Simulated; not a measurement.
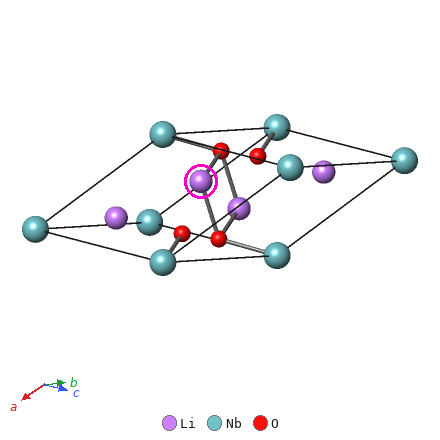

The system is Li₄NbO₄ (I4/m, No. 87; 9 atoms in the cell); the picture shows the reference structure. 
- One atom moved over a plane, all else fixed (x along [1 0 0], y along [0 −1 0], z along [0 0 −1] of the conventional cell).
- First axis: shift of Li1 along x. Second axis: shift of Li1 along y.
- Nothing is relaxed (all other atoms fixed).
- The grid has 9 × 9 points. At 6 points there is no value (left out of the scan, as a rule where atoms come close).
- Points are written as (first, second).
- All energies are given in eV per cell relative to the lowest grid point.
- These are results of DFT PBEsol, scalar-relativistic, plane waves, PAW, not measurements. Settings: cutoff 420 eV, k-mesh 10×10×10, gaussian smearing 0.05 eV, no spin polarisation.

Its coordinates:

```yaml
crystal:
  lattice:
    - [-3.81195, 3.81195, 1.63010]
    - [3.81195, -3.81195, 1.63010]
    - [3.81195, 3.81195, -1.63010]
  atoms:
    - { symbol: Li, position: [0.33415, 0.15733, 0.49148] }
    - { symbol: Li, position: [0.84267, 0.33415, 0.17683] }
    - { symbol: Li, position: [0.15733, 0.66585, 0.82317] }
    - { symbol: Li, position: [0.66585, 0.84267, 0.50852] }
    - { symbol: Nb, position: [0.00000, 0.00000, 0.00000] }
    - { symbol: O, position: [0.75893, 0.07971, 0.83864] }
    - { symbol: O, position: [0.92029, 0.75893, 0.67922] }
    - { symbol: O, position: [0.07971, 0.24107, 0.32078] }
    - { symbol: O, position: [0.24107, 0.92029, 0.16136] }
```

The input of one point:

```yaml
crystal:
  lattice:
    - [-3.8119495391, 3.8119495391, 1.6301049253]
    - [3.8119495391, -3.8119495391, 1.6301049253]
    - [3.8119495391, 3.8119495391, -1.6301049253]
  atoms:
    - { symbol: Li, position: [0.3341549847, 0.157328022, 0.4914830067] }
    - { symbol: Li, position: [0.842671978, 0.3341549847, 0.1768269627] }
    - { symbol: Li, position: [0.157328022, 0.6658450153, 0.8231730373] }
    - { symbol: Li, position: [0.6658450153, 0.842671978, 0.5085169933] }
    - { symbol: Nb, position: [0.0, 0.0, 0.0] }
    - { symbol: O, position: [0.7589255465, 0.0797104317, 0.8386359782] }
    - { symbol: O, position: [0.9202895683, 0.7589255465, 0.6792151148] }
    - { symbol: O, position: [0.0797104317, 0.2410744535, 0.3207848852] }
    - { symbol: O, position: [0.2410744535, 0.9202895683, 0.1613640218] }
basis:
  ecutwfc: 420
kpoints:
  mp_grid: { grid: [10, 10, 10] }
hamiltonian:
  xc: pbesol
  pseudopotentials: { kind: paw, paw: { folder: soft_1 } }
scf:
  occupations: { method: gaussian, width: 0.05 }
output:
  forces: true
  stress: true
  eigenvalues: true
```

Range: shift of Li1 along x from −0.810 to 0.810 Å; shift of Li1 along y from −0.810 to 0.810 Å.

> What will the energy surface look like?

The lowest grid point is at (0.000 Å, 0.000 Å). No other kind of well shows on this grid. The highest grid point, (−0.608 Å, 0.810 Å), lies 6.98 eV above the lowest. Fitted over the points near the minimum, the curvatures are about 3.2 and 5.9 eV/Å² along the soft and the stiff direction. The gap on the k-mesh is 1.3 eV at the lowest point and runs from 1.1 to 1.3 eV over the map.

| shift of Li1 along y ↓, shift of Li1 along x → | −0.810 | −0.608 | −0.405 | −0.203 | 0.000 | 0.203 | 0.405 | 0.608 | 0.810 |
| --- | --- | --- | --- | --- | --- | --- | --- | --- | --- |
| 0.810 | – | 6.98 | 4.12 | 3.32 | 3.74 | 4.84 | 6.08 | – | – |
| 0.608 | – | 5.52 | 2.65 | 1.64 | 1.54 | 1.93 | 2.48 | 2.96 | 3.20 |
| 0.405 | – | 4.12 | 1.68 | 0.74 | 0.52 | 0.66 | 0.96 | 1.30 | 1.61 |
| 0.203 | – | 2.82 | 1.02 | 0.30 | 0.10 | 0.18 | 0.41 | 0.71 | 1.05 |
| 0.000 | 4.21 | 1.79 | 0.61 | 0.12 | 0.00 | 0.09 | 0.32 | 0.63 | 0.99 |
| −0.203 | 2.51 | 1.13 | 0.42 | 0.12 | 0.07 | 0.20 | 0.45 | 0.79 | 1.19 |
| −0.405 | 1.60 | 0.84 | 0.41 | 0.23 | 0.24 | 0.41 | 0.69 | 1.07 | 1.51 |
| −0.608 | 1.27 | 0.81 | 0.54 | 0.43 | 0.47 | 0.65 | 0.95 | 1.35 | 1.82 |
| −0.810 | 1.28 | 0.97 | 0.76 | 0.68 | 0.72 | 0.89 | 1.18 | 1.58 | 2.07 |

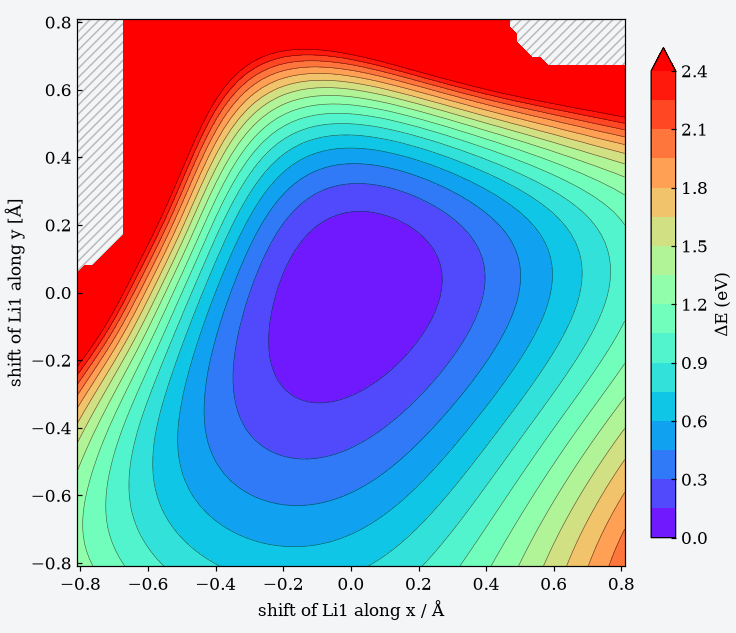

The picture shows filled contours, one colour for all values above the top of the scale, hatched blanks where no value was computed. Between grid points the surface is interpolated.

Each point was launched as `dft run input.yaml --threads 4 --pin off --max-ram 8192MiB --backend cpu --events-out ev --progress --plain --runs-dir out`. The whole map (75 points run) took 25 min on 4 threads of Arm Neoverse V2, on a shared host.
